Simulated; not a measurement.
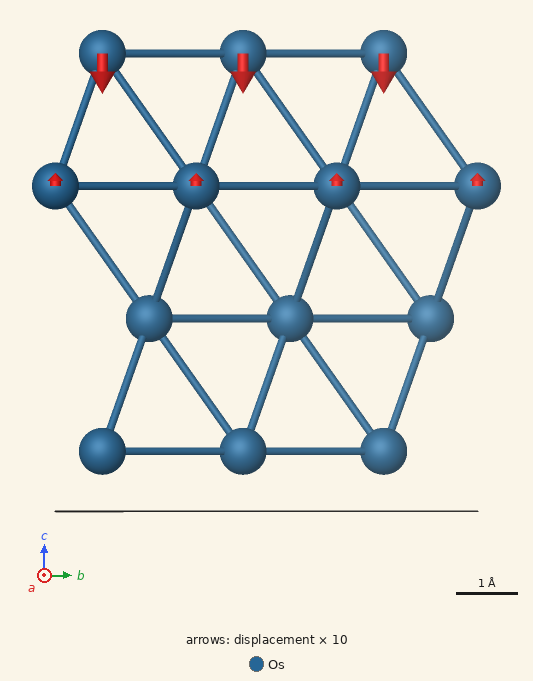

A constrained relaxation of a slab of composition Os (cut from the Fm-3m phase). The starting structure is drawn; red arrows show the displacements, magnified 10 times.

The picture is a ball-and-stick view of the 3 × 3 repeat of the cell, outlined in the plane, without the vacuum, seen along the a axis.

Case: clean slab, lower half held. The slab is the (1 1 1) face of Os. 2 atoms are held fixed.

Method: DFT PBEsol, scalar-relativistic, plane waves, PAW. Settings: plane-wave cutoff 420 eV; k-point mesh 12 × 12 × 1; occupations gaussian; smearing width 0.1 eV; no spin polarisation; dipole correction; atoms relaxed in a fixed cell; force threshold 0.03 eV/Å; at most 70 steps.

Describe the change and its energy.

After 3 accepted moves (4 points after the start) the energy has fallen by 43.5 meV per cell of the calculation. The largest force component left free by the constraints goes from 0.93 to 0.0018 eV/Å. The line search rejected the trial step at point 1 of the run, counted from 0. The atom that moves furthest is an Os atom (0.067 Å along the normal (−c)). The lattice vectors keep their values. Near-neighbour distances that change, for instance: Os–Os 2.701 → 2.629 Å, Os–Os 2.701 → 2.719 Å. The run took roughly 40 core-seconds on a shared host.
